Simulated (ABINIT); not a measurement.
System: Ta (space group Fm-3m).

Computed with ABINIT 10.8.3: plane-wave DFT, no spin polarisation; energies at scaled volumes of the given cell, shape and fractions fixed, counted from the fit's minimum, third-order Birch-Murnaghan fit. All runs: no spin polarisation.

k mesh 11×11×11; occupations Fermi–Dirac; smearing width 0.05 eV.

Settings that differ: PBEsol: wave cutoff 517 eV, potentials JTH-PAW-PBE-v2.0; LDA: wave cutoff 517 eV, potentials JTH-PAW-LDA-v2.0; r2SCAN: wave cutoff 626 eV, potentials JTH-PAW-PBE-v2.0.

Predict the pressure against volume, with one curve for each functional. The cases: PBEsol; LDA; r2SCAN.

The fitted equilibrium volumes, smallest first, are LDA 17.763, PBEsol 18.257, r2SCAN 18.684 Å³/atom. The fitted bulk moduli, smallest first, are r2SCAN 200.2, PBEsol 201.0, LDA 209.3 GPa. For PBEsol, the pressure falls from 6.74 GPa at volume 17.66 Å³/atom to −15.05 GPa at 19.92 Å³/atom, and changes sign near 18.24 Å³/atom. For LDA, the pressure falls from 0.87 GPa at volume 17.66 Å³/atom to −19.51 GPa at 19.92 Å³/atom, and changes sign near 17.74 Å³/atom. For r2SCAN, the pressure falls from 12.23 GPa at volume 17.66 Å³/atom to −11.55 GPa at 19.92 Å³/atom, and changes sign near 18.68 Å³/atom.

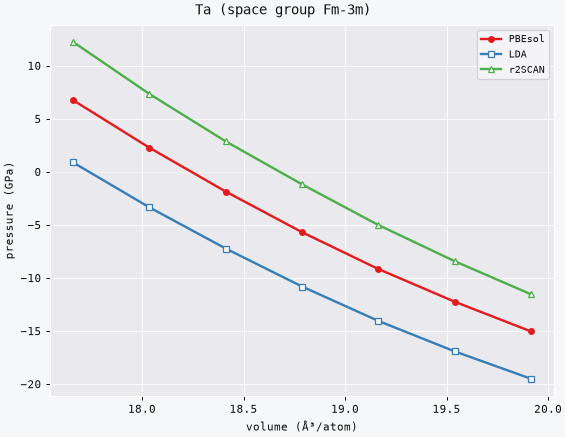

Limits of the calculation: pressures at fixed basis lie under the slope of the energies.

Wall times: LDA equation of state, 35 s; PBEsol equation of state, 40 s; r2SCAN equation of state, 2.7 min. They ran on one thread of Intel Xeon 6975P-C (Granite Rapids). Launch command: `abinit run.abi > log 2>&1`. This isn't a like-for-like benchmark. The hosts were shared with other jobs, which can slow a run.
